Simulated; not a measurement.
System: Ni on a slab of content Si₂W.

Starting cell:
```
CELL_PARAMETERS angstrom
3.20250 0.00000 0.00000
0.00000 3.20250 0.00000
0.00000 0.00000 23.49490
ATOMIC_POSITIONS crystal
Si 0.00000 0.00000 0.36178
W 0.50000 0.50000 0.41684
Si 0.00000 0.00000 0.47189
Si 0.50000 0.50000 0.52567
W 0.00000 0.00000 0.58039
Si 0.50000 0.50000 0.63389
```

Method: adsorption at several starting sites on a slab cut from the named crystal, one adsorbate a surface cell, the lower planes held, the adsorption energy counts from the clean slab and the free, spin-polarised adsorbate, negative where bound, plane waves with PAW datasets, Γ-centred k mesh. Level: PBEsol, collinear spin.

- crystal formula: Si2W
- crystal space group number: 139
- Miller index h: 0
- Miller index k: 0
- Miller index l: 1
- top plane: Si
- bottom plane: Si
- planes: 6
- surface cell: (1, 1)
- slab thickness as cut: 6.49 Å
- vacuum: 17 Å
- surface area: 10.26 Å²
- wave cutoff: 420 eV
- k mesh: 9×9×1
- occupations: Gaussian
- smearing width: 0.1 eV
- boundary: dipole corrected
- adsorbate: Ni

Sites are named by a rule of distances and placed in fractions of the cell vectors a and b; the slab's top layers relax too; key: 1 = top site at (0.50, 0.50); 2 = bridge site at (0.00, 0.50); 3 = hollow over site at (0.00, 0.00).

Describe the result: the adsorption energy of each starting site.

Among these starts the lowest is no. 3, at −5.524 eV; the next, no. 2, is 0.423 eV higher. In rising order: no. 3 (−5.524), no. 2 (−5.101), no. 1 (−3.843), in eV. The height over highest slab atom, in Å, is 2.103 for no. 1, 1.397 for no. 2 and 0.886 for no. 3. The dipole change, in e Å, is 0.027 for no. 1, 0.005 for no. 2 and −0.003 for no. 3.

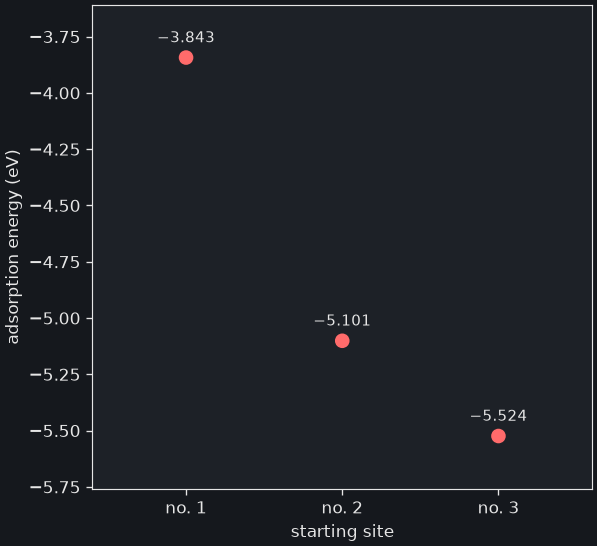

Note: starting moments lost; xc potential rough in thin density.

Time and hardware: 4 timed runs behind this (PBEsol relaxation; inputs of 6 to 7 atoms) took 24 s to 9.5 min of wall time each, on one thread of Intel Xeon 6975P-C (Granite Rapids) or Intel Xeon Platinum 8175M (Skylake/Cascade Lake). Launch command: `dft run input.yaml --threads 1 --pin off --max-ram 2560MiB --backend cpu --events-out ev --progress --plain --runs-dir out`. The hosts were shared, and the program was a development build.
